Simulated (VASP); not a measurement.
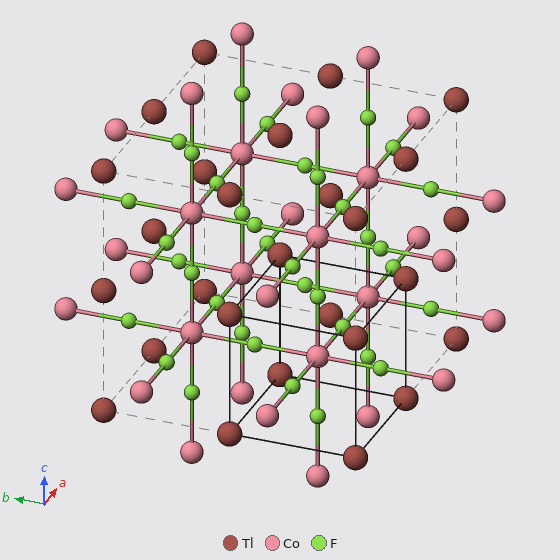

System TlCoF₃ (space group Pm-3m, No. 221); source of the atomic positions: a cell listed in the Materials Project, as set up for an electronic-structure calculation.

Bonds are taken as Co–F below 2.4 Å. The graph is simplified in the usual way: terminal and isolated atoms are pruned, two-connected atoms become edges.

What kind of net remains, and which atoms are its nodes?

Answer. A uninodal 6-connected, three-periodic net: Co is a 6-connected node. F becomes part of the edges. Tl drops out.

Which named net is it?

Answer. It is the pcu net, known from NaCl, ReO3 and the B-X framework of perovskite.

Is the net interpenetrated?

Answer. It is a single net, without interpenetration.

Give the point symbol of each node (shortest cycle at each angle).

Answer. Co: 4^12.6^3.

Give the first eight terms of the coordination sequence (nodes one, two, three … edges away).

Answer. Co: 6, 18, 38, 66, 102, 146, 198, 258.

The simplified net, drawn on the atoms' positions. Nodes are coloured by element. Short stubs are edges that leave the cut-out.

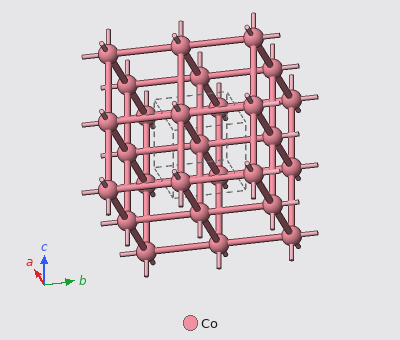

Time and hardware: the PBE single point behind this (5 atoms in its input) took 56 s on one MPI rank of AMD EPYC 9R45 (Zen 5). The command was `mpirun -np 1 vasp_std > vasp.out`. The host was shared, so the time is rough.
